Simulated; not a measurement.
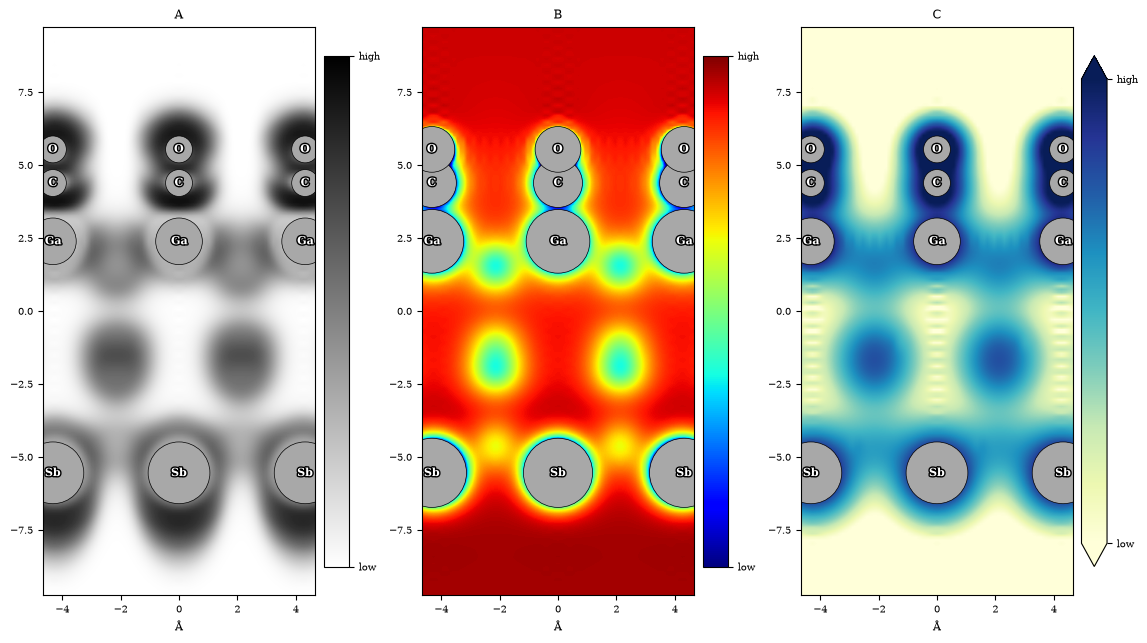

Ga$_{3}$Sb$_{3}$CO (slab): 3 fields on the (010) plane of the calculation cell, a cut from vacuum to vacuum, with unlabelled colour scales. Grey discs cover the atomic cores.

Relaxed with some atoms held in place (force components of up to 0.4 eV/Å remain on those).

These are results of an electronic-structure code, DFT PBEsol, scalar-relativistic, plane waves, PAW, not measurements.

> Match the panels to the quantities (electron localisation function, electrostatic potential energy of an electron and valence pseudo-density).

Panel A: electron localisation function. Panel B: electrostatic potential energy of an electron (low next to the atoms, rising into the space between them). Panel C: valence pseudo-density.

The PBEsol relaxation behind this (8 atoms in its input) took 1.9 min (wall time) on 2 threads of Arm Neoverse V1, with a peak memory of 0.76 GiB. The host was shared, so the time is rough. The program was a development build.
